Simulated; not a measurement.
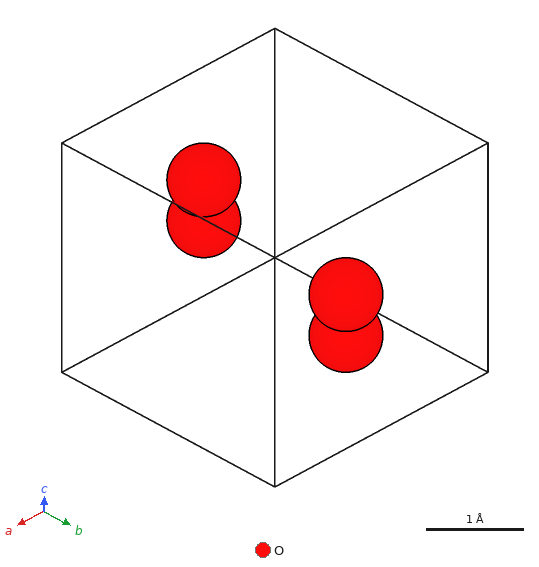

The crystal in a ball-and-stick representation, seen along [111]. The lines enclose the conventional unit cell; boundary atoms appear with their images. Finite groups of bonded atoms are drawn whole.

Cell constants: a = 2.561 Å, b = 2.561 Å, c = 6.575 Å, α = 90.00°, β = 90.00°, γ = 120.00°.

Bond cut-offs: O–O up to 1.53 Å (cut-off distances).

Q: How many atoms are there in one cell?

A: 4 (oxygen), counting shared atoms by their share.

Q: To which atoms is each O bonded?

A: Each O has one O at about 1.2 Å.

Q: Describe the bonded network.

A: The bonds build separate O2 groups.

The cell started as a structure as deposited in the Crystallography Open Database. Earlier steps of the study, as a rule a relaxation of our own, may have changed the cell and positions, so they can lie some per cent off the listed ones. A calculation with the program used it as input.

At this level of theory the run's own cell isn't at rest (compressed, at 11 GPa and force components up to 2.8 eV/Å), so its distances can differ from those at equilibrium, the more so the softer the solid.

Cost: the run behind this (4 atoms in its input) took 27 s of wall time on one thread of Arm Neoverse V2, with a peak memory of 0.67 GiB. The command was `dft run input.yaml --threads 1 --pin off --max-ram 4096MiB --backend cpu --events-out ev --progress --plain --runs-dir out`. The host was shared with other jobs. The program was a development build.
